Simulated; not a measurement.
System: B₂Ru, space group Pmmn (No. 59).

Structure:
```yaml
crystal:
  lattice:
    - [2.85370, 0.00000, 0.00000]
    - [0.00000, 4.62027, 0.00000]
    - [0.00000, 0.00000, 4.02378]
  atoms:
    - { symbol: B, position: [0.00000, 0.80367, 0.36297] }
    - { symbol: B, position: [0.00000, 0.19633, 0.36297] }
    - { symbol: B, position: [0.50000, 0.30367, 0.63703] }
    - { symbol: B, position: [0.50000, 0.69633, 0.63703] }
    - { symbol: Ru, position: [0.00000, 0.00000, 0.84943] }
    - { symbol: Ru, position: [0.50000, 0.50000, 0.15057] }
```

Calculation: elastic stress-strain coefficients at zero temperature from small strains of the given cell, Voigt order xx yy zz yz xz xy, Cartesian axes of the cell vectors; plane waves with PAW datasets, Γ-centred k mesh. Level: PBEsol, no spin polarisation.

| setting | value |
| --- | --- |
| wave cutoff | 420 eV |
| k mesh | 12×8×10 |
| occupations | Fermi–Dirac |
| smearing width | 0.15 eV |
| ions | relaxed |
| strain amplitude | 0.005 |

Predict the Young's modulus as a surface whose radius and colour give its value in each direction.

Over all directions E runs from 305 to 682 GPa, a ratio of 2.2. E is 381 GPa along x, 435 GPa along y and 682 GPa along z, and 399 GPa along the body diagonal x + y + z. The Hill averages are K = 303 GPa and G = 177 GPa, Poisson's ratio 0.26; K/G = 1.71.

Stiffness matrix C (GPa), Voigt order:
```tsv
	xx	yy	zz	yz	xz	xy
xx	468.0	206.0	137.0	0.0	0.0	0.0
yy	205.9	539.2	158.8	0.0	0.0	0.0
zz	136.9	158.7	743.4	0.0	0.0	0.0
yz	0.0	0.0	0.0	229.8	0.0	0.0
xz	0.0	0.0	0.0	0.0	107.6	0.0
xy	0.0	0.0	0.0	0.0	0.0	178.5
```

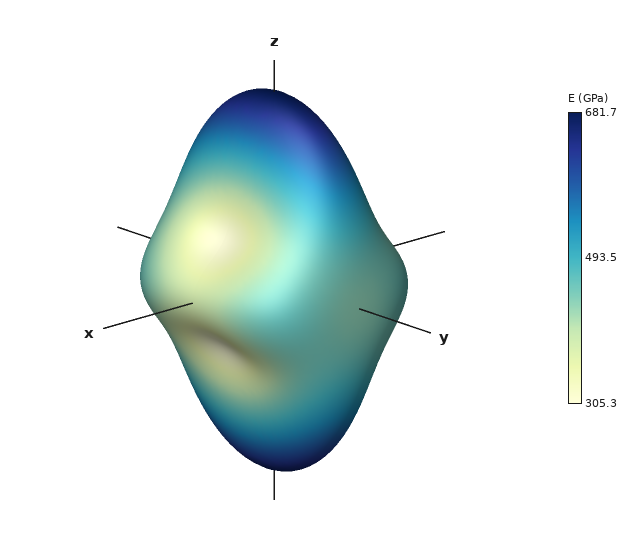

Note: metal sensitive to the k mesh.

The PBEsol elastic-constant run behind this (6 atoms in its input) took 9.5 min of wall time on 2 threads of Arm Neoverse V2, with a peak memory of 0.72 GiB. The command was `dft run input.yaml --threads 2 --pin off --max-ram 7168MiB --backend cpu --events-out ev --progress --plain --runs-dir out`. The host was shared, so the time is rough. The program was a development build.
